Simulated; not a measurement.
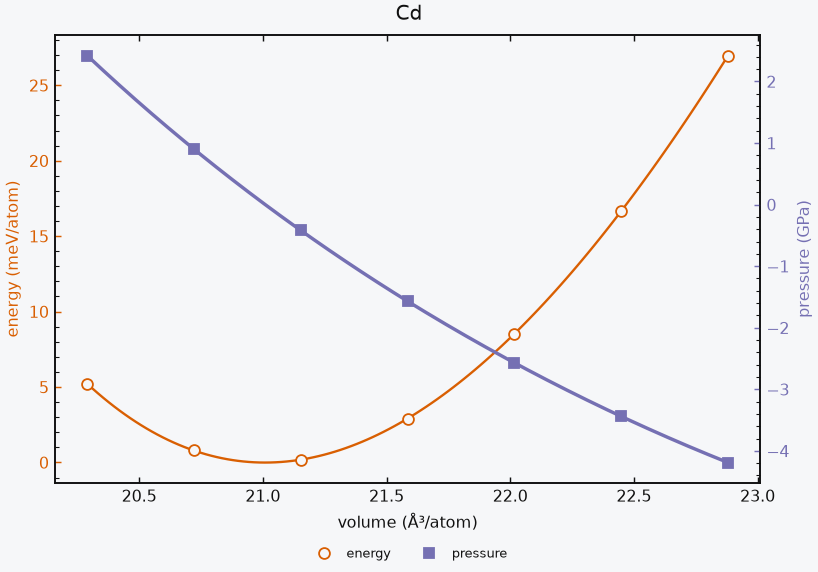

The figure shows the energy and pressure against volume for Cd, space group P6_3/mmc (No. 194).

Cell as given: a = 2.979 Å, b = 2.979 Å, c = 5.618 Å, α = 90.00°, β = 90.00°, γ = 120.00°; 2 atoms.

Method: plane-wave DFT, no spin polarisation; energies at scaled volumes of the given cell, shape and fractions fixed, counted from the fit's minimum, third-order Birch-Murnaghan fit. Level: PBEsol.

- k mesh: 10×10×5
- occupations: Fermi–Dirac
- smearing width: 0.05 eV
- potentials: built-in PAW
- wave cutoff: 420 eV
- density cutoff: 1680 eV

Give the fitted equation-of-state parameters.

A third-order Birch–Murnaghan fit gives V0 = 21.01 Å³/atom, B0 = 62.9 GPa and B′ = 5.8.

Read off the course of the pressure.

It falls from 2.42 GPa at volume 20.29 Å³/atom to −4.19 GPa at 22.88 Å³/atom, and changes sign near 21.02 Å³/atom.

Limits of the calculation: the atomic fractions, and in a volume scan the shape, are frozen while scaling, which makes layered, chain and framework solids too stiff.

The computed values:

```csv
volume (Å³/atom),energy (meV/atom),pressure (GPa)
20.29,5.22,2.42
20.72,0.80,0.90
21.15,0.19,-0.42
21.59,2.91,-1.57
22.02,8.53,-2.57
22.45,16.65,-3.44
22.88,26.95,-4.19
```

A run of the PBEsol equation of state behind this (2 atoms in its input) took 9.9 s of wall time on one thread of Intel Xeon at 2.3 GHz. The host was shared with other jobs. The program was a development build.
